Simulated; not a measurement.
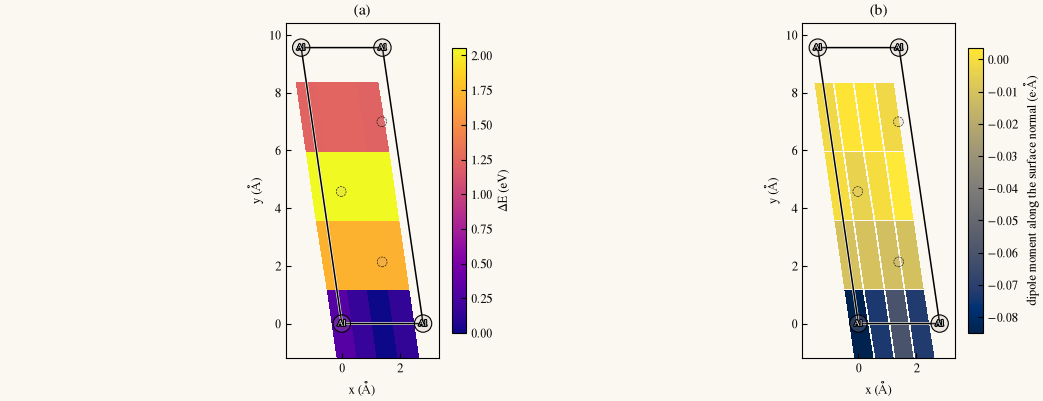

Si on an Al(101) slab cut from the P6_3/mmc phase, its upper half relaxed before the scan (18 atoms of substrate and one adsorbate in a 2 × 1 cell). Si is moved over the surface cell at a fixed height above a rigid substrate; the origin of the map has the adsorbate above Al17; the height is held at 2.50 Å. Places are given modulo a cell vector. The map is drawn in real space over the plane of the surface. The scan uses a 4 × 4 grid. Places are given in fractions of the 1 × 1 surface cell. Energies: eV, counted from the lowest grid point. The runs have no spin polarisation, so an open-shell adsorbate far from the surface lies too high. At a fixed height the lowest place need not be the adsorption site. Theory: DFT PBE+D3(BJ), scalar-relativistic, plane waves, PAW. Settings: cutoff 420 eV, k-mesh 5×3×1, gaussian smearing 0.1 eV, no spin polarisation.

Panel (a) is the energy and panel (b) the computed dipole moment along the surface normal on the same grid.

Drawn: one coloured cell a grid point, labelled circles for the atoms of the top layer and small ones for the second layer, the outline of one cell of the plane.

Question: How does the dipole moment along the surface normal vary over the map, and what is it at the lowest grid point?

Answer: It runs from −0.08 e·Å at the top site over a surface Al atom, (0/4, 0/4) of the cell vectors to 0.00 e·Å at (3/4, 2/4) of the cell vectors [nearest 2 Al at 3.91 Å]. At the lowest grid point, a bridge site between two Al atoms, (2/4, 0/4) of the cell vectors, it is −0.06 e·Å.

PAW datasets: the set soft_1.

Time and hardware: the run behind this (19 atoms in its input) took 18 min (wall time) on one thread of Arm Neoverse V2. The command was `dft run input.yaml --threads 1 --pin off --max-ram 3072MiB --backend cpu --events-out ev --progress --plain --runs-dir out`. The host was shared, so the time is rough. The program was a development build.
